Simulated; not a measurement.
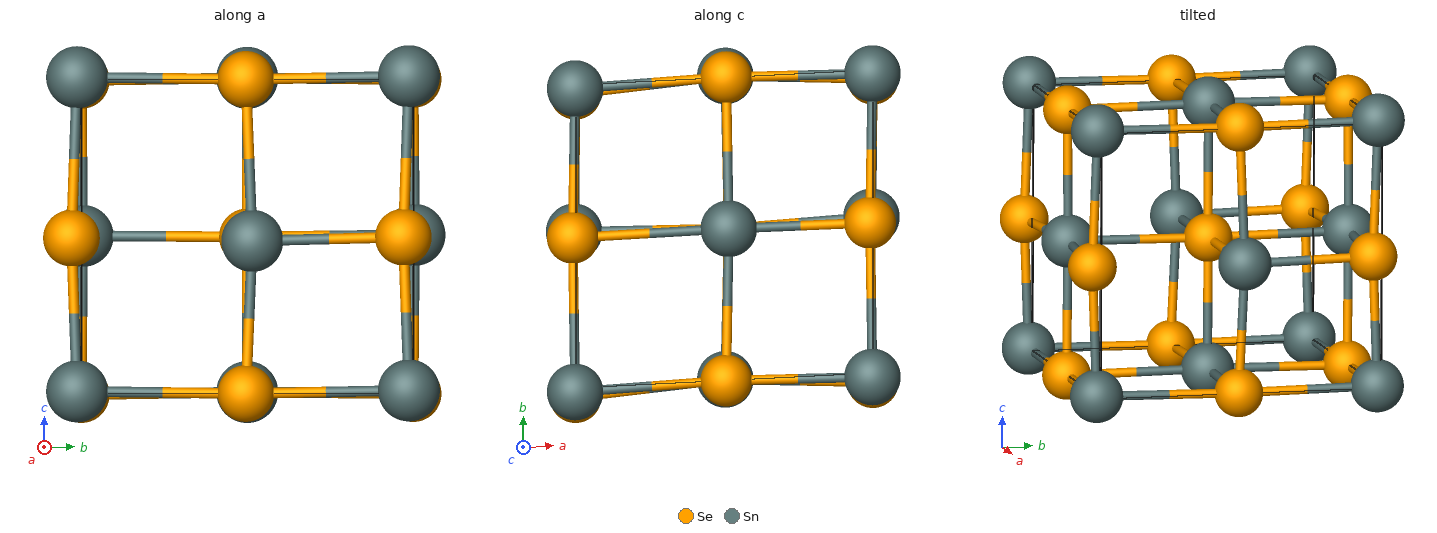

Ball-and-stick drawing of the structure, looking along the a axis, along the c axis and slightly off an axis. One unit cell is framed, with atoms on its boundary repeated.

Cell constants: a = 6.12 Å, b = 6.24 Å, c = 5.90 Å, α = 89.79°, β = 89.17°, γ = 87.11°.

> What is the formula unit?

SnSe. The cell holds 4 Sn, 4 Se, counting shared atoms by their share.

> From which higher-symmetry structure does this one deviate slightly?

It is a distorted form of a face-centred cubic structure, space group Fm-3m (No. 225) within 0.45 Å: rock salt (NaCl type).

The structure comes from a structure as deposited in the Crystallography Open Database. The cell was then strained or its atoms displaced on purpose. The program was used for an electronic-structure calculation on it.

The PBE+D3(BJ) single point behind this (8 atoms in its input) took 3.3 min (wall time) on 2 threads of AMD EPYC (Zen 3), with a peak memory of 1.4 GiB. The host was shared, and the program was a development build.
